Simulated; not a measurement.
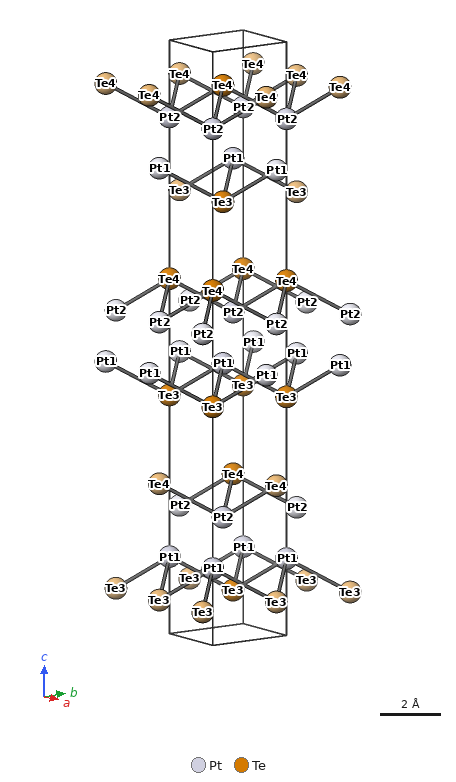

Fig. 1: The structure of the first run (ball-and-stick view of the cell 3 times as large as that of the calculation, set on its symmetry axes, seen slightly off an axis; neighbours outside the cell are drawn fainter; atoms are numbered from 1 in the order of the input). An atom can appear more than once, as a periodic image.

## Two runs on PtTe

System: PtTe (R-3m, 4 atoms in the cell).
Method of the first run: Kohn-Sham DFT of a periodic cell, LDA, built-in PAW, no spin polarisation.

The structure derives from an entry of the Crystallography Open Database. Text and figures count atoms from 1; the logs count them from 0 in places.

**Input, the first run**
```yaml
crystal:
  lattice:
    - [1.9815661262, 1.1440577364, 6.6610334788]
    - [-1.9815661262, 1.1440577364, 6.6610334788]
    - [0.0, -2.2881154728, 6.6610334788]
  atoms:
    - { symbol: Pt, position: [0.1296666667, 0.1296666667, 0.1296666667] }
    - { symbol: Pt, position: [0.8703333333, 0.8703333333, 0.8703333333] }
    - { symbol: Te, position: [0.402, 0.402, 0.402] }
    - { symbol: Te, position: [0.598, 0.598, 0.598] }
hamiltonian:
  xc: lda
  pseudopotentials: { kind: paw }
kpoints:
  mp_grid: { grid: [8, 8, 8] }
scf:
  occupations: { method: fermi_dirac, width: 0.05 }
output:
  forces: true
  stress: true
relax:
  f_tol: 0.01
  max_steps: 40
  cell: { stress_tol: 0.05 }
```

Command:
```bash
dft run input.yaml --threads 2 --pin off --max-ram 5632MiB --backend cpu --events-out ev --progress --plain --runs-dir out
```

Hardware: 2 threads of Intel Xeon (Sapphire Rapids), 16 GiB of memory available, shared host.

**Output, shortened to warnings, some set-up lines, iterations and results (the first run)**
```
Basis set: ecut = 420 eV, 1775 PW (Γ), FFT grids on a1−a3, a2−a3, a3
Symmetry: 12 space group operations
k-points: 65 of 512
Initial density: superposition of atomic densities (neutral atoms: chi_scale 0, normalization atom), corrected by the library's trained network
[...]
SCF iter   1: F=—  HF=-38145.741735 eV  |F-HF|=—  |Δ(HF+E_count)|=         —  Δρ=6.46e-3  dr2=2.19e-2  ethr=1.77e-3  ⟨swp⟩=6.4  Hψ=10604  notcnv=0  defer=3
SCF iter   2: F=—  HF=-38145.739607 eV  |F-HF|=—  |Δ(HF+E_count)|=   2.13e-3  Δρ=3.11e-3  dr2=1.17e-2  ethr=3.23e-5  ⟨swp⟩=2.6  Hψ=5316  notcnv=0  defer=109
SCF iter   3: F=—  HF=-38145.735717 eV  |F-HF|=—  |Δ(HF+E_count)|=   3.89e-3  Δρ=8.52e-4  dr2=9.09e-4  ethr=1.72e-5  ⟨swp⟩=2.0  Hψ=4582  notcnv=0  defer=109
SCF iter   4: F=—  HF=-38145.735448 eV  |F-HF|=—  |Δ(HF+E_count)|=   2.69e-4  Δρ=1.61e-4  dr2=2.83e-5  ethr=1.34e-6  ⟨swp⟩=2.0  Hψ=4235  notcnv=0  defer=109
SCF iter   5: F=—  HF=-38145.735443 eV  |F-HF|=—  |Δ(HF+E_count)|=   4.97e-6  Δρ=4.16e-5  dr2=1.65e-6  ethr=4.17e-8  ⟨swp⟩=2.0  Hψ=4236  notcnv=0  defer=109
[... 46 lines ...]
SCF iter   3: F=—  HF=-38145.760153 eV  |F-HF|=—  |Δ(HF+E_count)|=   5.57e-8  Δρ=2.18e-6  dr2=3.04e-9  ethr=1.02e-10  ⟨swp⟩=2.0  Hψ=4346  notcnv=0
SCF iter   4: F=—  HF=-38145.760153 eV  |F-HF|=—  |Δ(HF+E_count)|=   2.07e-9  Δρ=3.98e-7  dr2=1.21e-10  ethr=4.48e-12  ⟨swp⟩=2.1  Hψ=4541  notcnv=0
SCF iter   5: F=-38145.760153 eV  HF=-38145.760153 eV  |F-HF|=7.28e-12  |Δ(HF+E_count)|=  2.91e-11  Δρ=9.26e-8  dr2=8.63e-12  ethr=1.00e-12  ⟨swp⟩=5.0  Hψ=9534  notcnv=0
SCF 7 converged in 5 iterations: F = -38145.760153 eV  dr2 = 8.63e-12
relax step   7: F+E_penalty+E_count = -38145.76015327 eV  Δ(F+E_penalty+E_count) = +8.153e-4 eV  max|allowed force component| = 4.141e-3 eV/Å  Δτ_max = 0.0000 Å  P = +0.015 …
basis re-selected at this cell: Δ(F+E_penalty+E_count) = +8.153e-4 eV, ΔP = +0.002 GPa vs the last step (what re-selecting the basis moved, of the pressure what is left beyond the Pulay correction that the steps carried, after the strain that the cell walked since its last selection, with what the …
SCF converged after 5 iterations
Free energy (F): -38145.760153 eV
Harris-Foulkes:  -38145.760153 eV  (|F-HF|=7.28e-12)
Internal energy: -38145.743676 eV  (E = F + TS)
E sigma→0 (E₀):  -38145.751915 eV
Entropy (-TS):   -0.016477 eV (-4.119 meV/atom)
Fermi energy:    14.901821 eV
--- Per-component energies (eV) ---
  E_band       = -905.747053
  E_kinetic    = 1647.044583
  E_local      = -6786.806451  (includes V_loc(G=0)·N_el)
  E_nonlocal   = -195.902939
  E_hartree    = 3303.552933
  E_xc         = -771.447136
  E_vxc        = -819.118739  (∫ρ·V_xc dr)
  E_paw        = -27377.182451  (= ΣΔE_a)
  E_vpaw       = -1358.069158  (= ΣTr[D̂ρ^β])
  E_aug_tail   = -0.000097  (compensation charges beyond the density's cutoff)
  E_ewald      = -7967.287181
  E_core_change = 2.285061  (= ΣΔE_core)
  E_smearing   = -0.016477  (= −TS)
  E_closure    = -0.000000  (closes the sum)
  Σ components = -38145.760153   (vs F -38145.760153, Δ=0.00e0)
--- Forces (eV/Å), atoms counted from 1 ---
  atom   1  Pt     0.00000000    -0.00000000     0.00414127
  atom   2  Pt    -0.00000000     0.00000000    -0.00414127
  atom   3  Te     0.00000000     0.00000000    -0.00391772
  atom   4  Te    -0.00000000     0.00000000     0.00391772
  max |Σ_I F_I| component: 8.67e-19 eV/Å
--- Stress (GPa, compression-positive) ---
        0.012375      -0.000000       0.000000
       -0.000000       0.012375       0.000000
        0.000000       0.000000       0.019538
  P = ⅓ Tr σ = 0.0148 GPa (0.148 kbar)
--- Relaxed structure (6 steps of the walk, 5 accepted, 1 SCFs on fresh bases) ---
  F+E_penalty+E_count = -38145.76015327 eV   max|allowed force component| = 4.141e-3 eV/Å   (the final SCF, on the basis selected at the relaxed cell)
  cell:  # Å, volume = 87.7448 Å³
    - [1.9675024154483307, 1.1359380491903321, 6.543348411947571]
    - [-1.9675024154483307, 1.1359380491903321, 6.543348411947571]
    - [-2.914396163502285e-34, -2.2718760983806643, 6.543348411947571]
  atoms:
[...]
```

The input of the second run differs as follows (lines with − go, lines with + come):
```diff
-  xc: lda
+  xc: pbe
+  write_density: true
+  write_potential: true
+  elf: true
+  volumetric_format: npy
```

Predict how the results change.

The total energies belong to different methods, so their difference says nothing on which is more stable or more accurate. The volume per atom goes from 21.94 to 23.90 Å³. The functional changes from LDA to PBE. The SCF takes 41 iterations over all geometry steps against 42.

**Output, shortened to warnings, some set-up lines, iterations and results (the second run)**
```
Basis set: ecut = 420 eV, 1775 PW (Γ), FFT grids on a1−a2, a2, −a2+a3, exchange–correlation on 54×96×54 points (8 copies of the dense FFT grid, shifted against one another)
Symmetry: 12 space group operations
k-points: 65 of 512
Initial density: superposition of atomic densities (neutral atoms: chi_scale 0, normalization atom), corrected by the library's trained network
[...]
SCF iter   1: F=—  HF=-39007.233423 eV  |F-HF|=—  |Δ(HF+E_count)|=         —  Δρ=4.29e-3  dr2=1.61e-2  ethr=1.77e-3  ⟨swp⟩=6.5  Hψ=10632  notcnv=0  defer=3
SCF iter   2: F=—  HF=-39007.234257 eV  |F-HF|=—  |Δ(HF+E_count)|=   8.34e-4  Δρ=2.18e-3  dr2=4.95e-3  ethr=2.36e-5  ⟨swp⟩=2.0  Hψ=5223  notcnv=0  defer=109
SCF iter   3: F=—  HF=-39007.232871 eV  |F-HF|=—  |Δ(HF+E_count)|=   1.39e-3  Δρ=5.80e-4  dr2=4.13e-4  ethr=7.28e-6  ⟨swp⟩=2.0  Hψ=4426  notcnv=0  defer=109
SCF iter   4: F=—  HF=-39007.232779 eV  |F-HF|=—  |Δ(HF+E_count)|=   9.14e-5  Δρ=1.39e-4  dr2=1.90e-5  ethr=6.08e-7  ⟨swp⟩=2.0  Hψ=4205  notcnv=0  defer=109
SCF iter   5: F=—  HF=-39007.232785 eV  |F-HF|=—  |Δ(HF+E_count)|=   5.19e-6  Δρ=4.28e-5  dr2=1.64e-6  ethr=2.80e-8  ⟨swp⟩=2.0  Hψ=3453  notcnv=0  defer=109
[... 45 lines ...]
SCF iter   4: F=—  HF=-39007.292613 eV  |F-HF|=—  |Δ(HF+E_count)|=   7.09e-8  Δρ=1.58e-6  dr2=2.49e-9  ethr=1.30e-10  ⟨swp⟩=2.0  Hψ=4344  notcnv=0
SCF iter   5: F=—  HF=-39007.292613 eV  |F-HF|=—  |Δ(HF+E_count)|=   4.51e-9  Δρ=3.93e-7  dr2=1.78e-10  ethr=3.66e-12  ⟨swp⟩=2.0  Hψ=4353  notcnv=0
SCF iter   6: F=-39007.292613 eV  HF=-39007.292613 eV  |F-HF|=2.18e-11  |Δ(HF+E_count)|=  3.35e-10  Δρ=1.35e-7  dr2=2.41e-11  ethr=1.00e-12  ⟨swp⟩=6.7  Hψ=13223  notcnv=0
SCF 7 converged in 6 iterations: F = -39007.292613 eV  dr2 = 2.41e-11
relax step   7: F+E_penalty+E_count = -39007.29261312 eV  Δ(F+E_penalty+E_count) = -1.276e-3 eV  max|allowed force component| = 6.184e-3 eV/Å  Δτ_max = 0.0000 Å  P = -0.009 …
basis re-selected at this cell: Δ(F+E_penalty+E_count) = -1.276e-3 eV, ΔP = -0.010 GPa vs the last step (what re-selecting the basis moved, of the pressure what is left beyond the Pulay correction that the steps carried, after the strain that the cell walked since its last selection, with what the …
SCF converged after 6 iterations
Free energy (F): -39007.292613 eV
Harris-Foulkes:  -39007.292613 eV  (|F-HF|=2.18e-11)
Internal energy: -39007.274314 eV  (E = F + TS)
E sigma→0 (E₀):  -39007.283463 eV
Entropy (-TS):   -0.018299 eV (-4.575 meV/atom)
Fermi energy:    13.537337 eV
--- Per-component energies (eV) ---
  E_band       = -988.571477
  E_kinetic    = 1637.795998
  E_local      = -7379.776011  (includes V_loc(G=0)·N_el)
  E_nonlocal   = -221.500622
  E_hartree    = 3564.298844
  E_xc         = -772.506106
  E_vxc        = -814.460378  (∫ρ·V_xc dr)
  E_paw        = -28233.906584  (= ΣΔE_a)
  E_vpaw       = -1339.228456  (= ΣTr[D̂ρ^β])
  E_aug_tail   = 0.000072  (compensation charges beyond the density's cutoff)
  E_ewald      = -7601.679904
  E_smearing   = -0.018299  (= −TS)
  E_closure    = 0.000000  (closes the sum)
  Σ components = -39007.292613   (vs F -39007.292613, Δ=0.00e0)
--- Forces (eV/Å), atoms counted from 1 ---
  atom   1  Pt    -0.00000000     0.00000000     0.00618437
  atom   2  Pt     0.00000000    -0.00000000    -0.00618437
  atom   3  Te     0.00000000    -0.00000000    -0.00363556
  atom   4  Te    -0.00000000     0.00000000     0.00363556
  max |Σ_I F_I| component: 8.67e-19 eV/Å
--- Stress (GPa, compression-positive) ---
       -0.003288      -0.000000      -0.000000
       -0.000000      -0.003288      -0.000000
       -0.000000      -0.000000      -0.021580
  P = ⅓ Tr σ = -0.0094 GPa (-0.094 kbar)
--- Relaxed structure (6 steps of the walk, 5 accepted, 1 SCFs on fresh bases) ---
  F+E_penalty+E_count = -39007.29261312 eV   max|allowed force component| = 6.184e-3 eV/Å   (the final SCF, on the basis selected at the relaxed cell)
  cell:  # Å, volume = 95.6083 Å³
    - [2.008464110259021, 1.1595872947157475, 6.84190464100927]
[...]
```

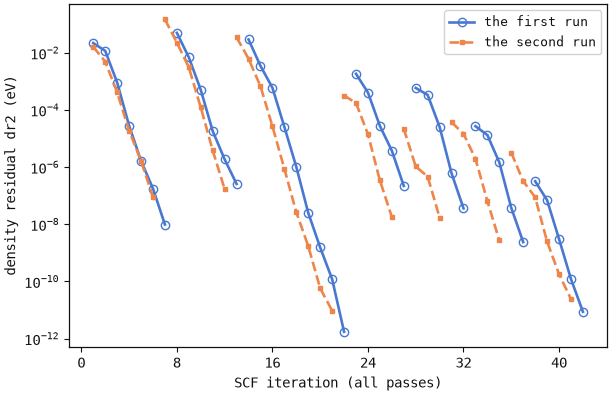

Fig. 2: Convergence of the two runs: density residual dr2 against the SCF iteration. A break in a curve parts two SCF passes. The first run takes 42 iterations in all, and the second run takes 41.

**The two runs side by side**

| quantity | the first run | the second run |
| --- | --- | --- |
| outcome | converged | converged |
| free energy per atom (eV) | −9536.4400 | −9751.8232 |
| energy per atom, smearing taken to zero (eV) | −9536.4380 | −9751.8209 |
| pressure (GPa) | 0.01 | −0.01 |
| volume per atom (Å³) | 21.94 | 23.90 |
| largest force (eV/Å) | 0.004 | 0.006 |
| SCF iterations | 42 | 41 |
| irreducible k-points | 65 | 65 |
| gap on the mesh (eV) | – | 0.00 |
| wall time (shared host) | 18 s | 25 s |

For both runs: Spin–orbit coupling is left out, which matters for Pt.
